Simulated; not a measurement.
## Mending a single-point calculation on Ta2N

System: Ta2N (P-3m1, 3 atoms in the cell).
Method of run A: DFT, PBE, plane waves, PAW, no spin polarisation.

The structure derives from a Materials Project entry. Some settings of this run were made unusual or wrong on purpose. Text and figures count atoms from 1; the logs count them from 0 in places.

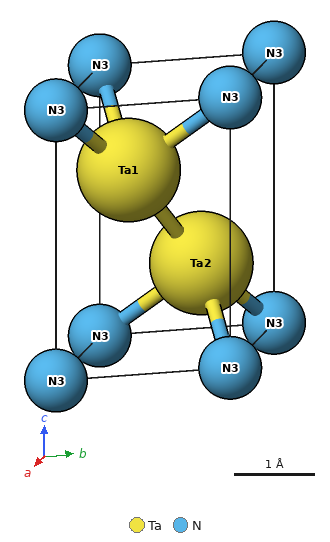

Figure 1. The structure as given in the input (ball-and-stick view of the cell of the calculation, seen slightly off an axis; atoms are numbered from 1 in the order of the input). Near neighbours in the crystal (not all of them lie inside the picture): Ta has 3 N at 1.68 Å and 3 Ta at 1.97 Å; N has 6 Ta at 1.68 Å.

### The input, run A
```yaml
crystal:
  lattice:
    - [2.2881929, 0.0, 0.0]
    - [-1.14409645, 1.98163318, 0.0]
    - [0.0, 0.0, 3.52857478]
  atoms:
    - { symbol: Ta, position: [0.66666667, 0.33333333, 0.7075646204] }
    - { symbol: Ta, position: [0.33333333, 0.66666667, 0.2924353796] }
    - { symbol: "N", position: [0.0, 0.0, 0.0] }
basis:
  ecutwfc: 420
kpoints:
  mp_grid: { grid: [15, 15, 10] }
hamiltonian:
  xc: pbe
scf:
  occupations: { method: gaussian, width: 0.1 }
  max_iter: 80
output:
  forces: true
  eigenvalues: true
  stress: true
```

Launched with:
```bash
dft run input.yaml --threads 1 --pin off --max-ram 1331MiB --backend cpu --events-out ev --progress --plain --runs-dir out
```

Hardware: 1 thread of an x86-64 CPU, shared host.

### Output, shortened to warnings, some set-up lines, iterations and results (run A)
```
Basis set: ecut = 420 eV, 311 PW (Γ), exchange–correlation on 32×32×48 points (8 copies of the dense FFT grid, shifted against one another)
Symmetry: 12 space group operations
k-points: 238 of 2250
Initial density: superposition of atomic densities (neutral atoms: chi_scale 0, normalization atom), corrected by the library's trained network
[...]
SCF iter   1: F=—  HF=-20199.456850 eV  |F-HF|=—  |Δ(HF+E_count)|=         —  Δρ=3.36e-1  dr2=1.25e1  ethr=1.77e-3  ⟨swp⟩=5.9  Hψ=51842  notcnv=0  defer=179
SCF iter   2: F=—  HF=-20196.720064 eV  |F-HF|=—  |Δ(HF+E_count)|=    2.74e0  Δρ=1.97e-1  dr2=4.93e0  ethr=1.77e-3  ⟨swp⟩=3.0  Hψ=14071  notcnv=0  defer=615
SCF iter   3: F=—  HF=-20195.378146 eV  |F-HF|=—  |Δ(HF+E_count)|=    1.34e0  Δρ=2.07e-2  dr2=7.89e-2  ethr=1.77e-3  ⟨swp⟩=4.5  Hψ=13592  notcnv=0  defer=615
SCF iter   4: F=—  HF=-20195.348632 eV  |F-HF|=—  |Δ(HF+E_count)|=   2.95e-2  Δρ=6.82e-3  dr2=1.20e-2  ethr=2.55e-4  ⟨swp⟩=2.4  Hψ=10349  notcnv=0  defer=624
SCF iter   5: F=—  HF=-20195.344702 eV  |F-HF|=—  |Δ(HF+E_count)|=   3.93e-3  Δρ=1.92e-3  dr2=6.87e-4  ethr=3.86e-5  ⟨swp⟩=2.1  Hψ=6752  notcnv=0  defer=624
SCF iter   6: F=—  HF=-20195.344464 eV  |F-HF|=—  |Δ(HF+E_count)|=   2.38e-4  Δρ=3.44e-4  dr2=2.37e-5  ethr=2.22e-6  ⟨swp⟩=2.3  Hψ=7309  notcnv=0  defer=624
SCF iter   7: F=—  HF=-20195.344447 eV  |F-HF|=—  |Δ(HF+E_count)|=   1.78e-5  Δρ=3.21e-5  dr2=2.26e-7  ethr=7.64e-8  ⟨swp⟩=2.2  Hψ=7555  notcnv=0  defer=624
SCF iter   8: F=-20195.344447 eV  HF=-20195.344447 eV  |F-HF|=1.07e-9  |Δ(HF+E_count)|=   2.78e-8  Δρ=5.43e-6  dr2=1.85e-9  ethr=3.23e-10  ⟨swp⟩=12.1  Hψ=31553  notcnv=0
SCF 1 converged in 8 iterations: F = -20195.344447 eV  dr2 = 1.85e-9
SCF converged after 8 iterations
Free energy (F): -20195.344447 eV
Harris-Foulkes:  -20195.344447 eV  (|F-HF|=1.07e-9)
Internal energy: -20195.340009 eV  (E = F + TS)
E sigma→0 (E₀):  -20195.342228 eV
Entropy (-TS):   -0.004438 eV (-1.479 meV/atom)
Fermi energy:    51.934737 eV
--- Per-component energies (eV) ---
  E_band       = 696.740385
  E_kinetic    = 1059.267377
  E_local      = 45.891154  (includes V_loc(G=0)·N_el)
  E_nonlocal   = 132.878403
  E_hartree    = 145.722137
  E_xc         = -541.490235
  E_vxc        = -542.469577  (∫ρ·V_xc dr)
  E_paw        = -16960.444190  (= ΣΔE_a)
  E_vpaw       = -290.270979  (= ΣTr[D̂ρ^β])
  E_aug_tail   = 0.000422  (compensation charges beyond the density's cutoff)
  E_ewald      = -4077.165076
  E_smearing   = -0.004438  (= −TS)
  E_closure    = 0.000000  (closes the sum)
  Σ components = -20195.344447   (vs F -20195.344447, Δ=0.00e0)
--- Forces (eV/Å), atoms counted from 1 ---
  atom   1  Ta     0.00000000     0.00000000     8.36237466
  atom   2  Ta    -0.00000000    -0.00000000    -8.36237466
  atom   3  N      0.00000000     0.00000000     0.00000000
  max |Σ_I F_I| component: 0.00e0 eV/Å
--- Stress (GPa, compression-positive) ---
     1477.202990       0.000000       0.000000
        0.000000    1477.202990       0.000000
        0.000000       0.000000    1558.852388
  P = ⅓ Tr σ = 1504.4195 GPa (15044.195 kbar)
```

Question: What should be changed in this input?

Answer: A setting was made wrong on purpose: a lattice far too small (`crystal.lattice`). The atoms are squeezed together and the pressure is enormous. The program still converged; that alone doesn't make its numbers results for the intended system.

A run of the same system that converges differs from this input as follows (lines with − go, lines with + come):
```diff
-    - [2.2881929, 0.0, 0.0]
-    - [-1.14409645, 1.98163318, 0.0]
-    - [0.0, 0.0, 3.52857478]
+    - [3.2688469961, 0.0, 0.0]
+    - [-1.634423498, 2.8309045396, 0.0]
+    - [0.0, 0.0, 5.0408211175]
-  max_iter: 80
```

### Output, shortened to warnings, some set-up lines, iterations and results (run B)
```
Basis set: ecut = 420 eV, 929 PW (Γ), exchange–correlation on 48×48×72 points (8 copies of the dense FFT grid, shifted against one another)
Symmetry: 12 space group operations
k-points: 238 of 2250
Initial density: superposition of atomic densities (neutral atoms: chi_scale 0, normalization atom), corrected by the library's trained network
[...]
SCF iter   1: F=—  HF=-20249.552141 eV  |F-HF|=—  |Δ(HF+E_count)|=         —  Δρ=6.59e-3  dr2=1.93e-2  ethr=1.77e-3  ⟨swp⟩=5.1  Hψ=20987  notcnv=0
SCF iter   2: F=—  HF=-20249.549695 eV  |F-HF|=—  |Δ(HF+E_count)|=   2.45e-3  Δρ=3.67e-3  dr2=5.11e-3  ethr=6.23e-5  ⟨swp⟩=1.1  Hψ=6702  notcnv=0
SCF iter   3: F=—  HF=-20249.549113 eV  |F-HF|=—  |Δ(HF+E_count)|=   5.82e-4  Δρ=1.64e-3  dr2=1.77e-3  ethr=1.65e-5  ⟨swp⟩=2.0  Hψ=6159  notcnv=0
SCF iter   4: F=—  HF=-20249.548834 eV  |F-HF|=—  |Δ(HF+E_count)|=   2.78e-4  Δρ=3.59e-4  dr2=7.94e-5  ethr=5.69e-6  ⟨swp⟩=2.2  Hψ=6094  notcnv=0
SCF iter   5: F=—  HF=-20249.548822 eV  |F-HF|=—  |Δ(HF+E_count)|=   1.25e-5  Δρ=7.31e-5  dr2=2.42e-6  ethr=2.56e-7  ⟨swp⟩=2.1  Hψ=6249  notcnv=0
SCF iter   6: F=—  HF=-20249.548822 eV  |F-HF|=—  |Δ(HF+E_count)|=   7.36e-8  Δρ=1.47e-5  dr2=1.52e-7  ethr=7.81e-9  ⟨swp⟩=2.1  Hψ=5946  notcnv=0
SCF iter   7: F=-20249.548822 eV  HF=-20249.548822 eV  |F-HF|=6.52e-9  |Δ(HF+E_count)|=   2.67e-9  Δρ=3.41e-6  dr2=1.04e-8  ethr=3.23e-10  ⟨swp⟩=5.1  Hψ=16536  notcnv=0
SCF 1 converged in 7 iterations: F = -20249.548822 eV  dr2 = 1.04e-8
SCF converged after 7 iterations
Free energy (F): -20249.548822 eV
Harris-Foulkes:  -20249.548822 eV  (|F-HF|=6.52e-9)
Internal energy: -20249.539283 eV  (E = F + TS)
E sigma→0 (E₀):  -20249.544053 eV
Entropy (-TS):   -0.009538 eV (-3.179 meV/atom)
Fermi energy:    16.774411 eV
--- Per-component energies (eV) ---
  E_band       = -255.735610
  E_kinetic    = 849.558817
  E_local      = -1355.240548  (includes V_loc(G=0)·N_el)
  E_nonlocal   = 71.718349
  E_hartree    = 450.142343
  E_xc         = -493.395124
  E_vxc        = -479.685644  (∫ρ·V_xc dr)
  E_paw        = -16918.307965  (= ΣΔE_a)
  E_vpaw       = -242.371248  (= ΣTr[D̂ρ^β])
  E_aug_tail   = 0.000399  (compensation charges beyond the density's cutoff)
  E_ewald      = -2854.015555
  E_smearing   = -0.009538  (= −TS)
  E_closure    = 0.000000  (closes the sum)
  Σ components = -20249.548822   (vs F -20249.548822, Δ=0.00e0)
--- Forces (eV/Å), atoms counted from 1 ---
  atom   1  Ta     0.00000000    -0.00000000     3.29063910
  atom   2  Ta    -0.00000000     0.00000000    -3.29063910
  atom   3  N     -0.00000000    -0.00000000    -0.00000000
  max |Σ_I F_I| component: 9.25e-18 eV/Å
--- Stress (GPa, compression-positive) ---
      -25.854732      -0.000000      -0.000000
       -0.000000     -25.854732       0.000000
       -0.000000       0.000000     -21.001537
  P = ⅓ Tr σ = -24.2370 GPa (-242.370 kbar)
```

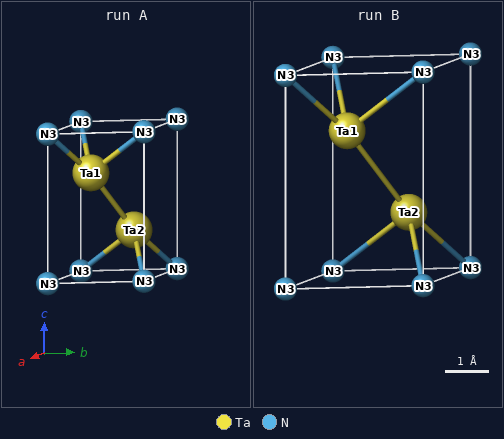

Figure 2. The two input geometries at one scale (ball-and-stick view of the cell of the calculation, seen slightly off an axis). The atoms keep their places relative to the cell (all moves are under 0.005 Å). Cell: a = b 2.288 → 3.269 Å (+42.9 %), c 3.529 → 5.041 Å (+42.9 %). Volume +191.5 %. Among the contacts that change: Ta1–Ta2 1.973 → 2.818 Å, Ta1–N3 1.676 → 2.395 Å.

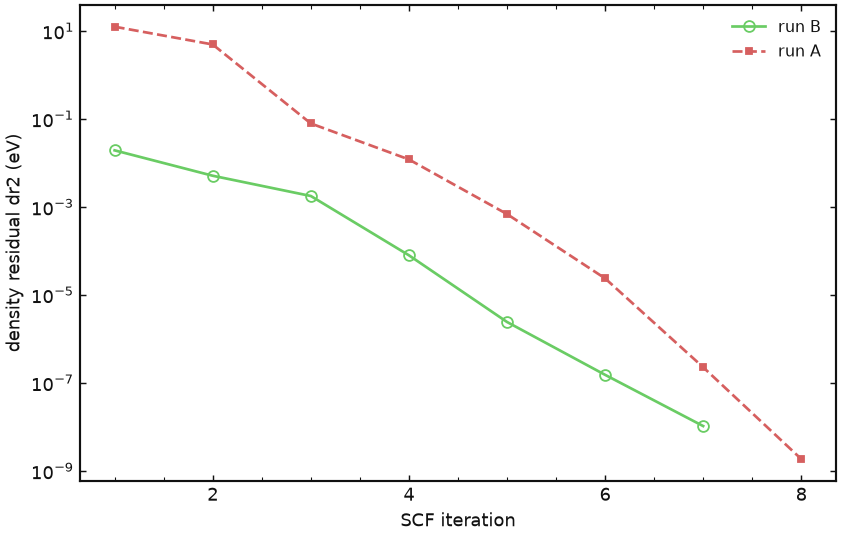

Figure 3. Convergence of the two runs: density residual dr2 against the SCF iteration. Run B takes 7 iterations in all, and run A takes 8.

### The two runs side by side

| quantity | run A | run B |
| --- | --- | --- |
| outcome | converged | converged |
| free energy per atom (eV) | −6731.7815 | −6749.8496 |
| energy per atom, smearing taken to zero (eV) | −6731.7807 | −6749.8480 |
| gap on the mesh (eV) | 0.00 | 0.00 |
| pressure (GPa) | 1504.42 | −24.24 |
| volume per atom (Å³) | 5.33 | 15.55 |
| largest force (eV/Å) | 8.362 | 3.291 |
| SCF iterations | 8 | 7 |
| irreducible k-points | 238 | 238 |
| plane waves at Γ | 311 | 929 |
| wall time (shared host) | 17 s | 24 s |

With the same functional and potentials, run B lies 18068.1 meV per atom lower. The pressure goes from 1504.42 to −24.24 GPa. The largest force goes from 8.362 to 3.291 eV/Å. The volume per atom goes from 5.33 to 15.55 Å³. The SCF takes 7 iterations against 8. The plane waves at Γ go from 311 to 929.

Notes on run B: Spin–orbit coupling is left out, which matters for Ta. The cell holds an odd number of electrons but the run has no spin polarisation. The cell is under a tension of 24 GPa at this level, so it is not at its volume of zero pressure.
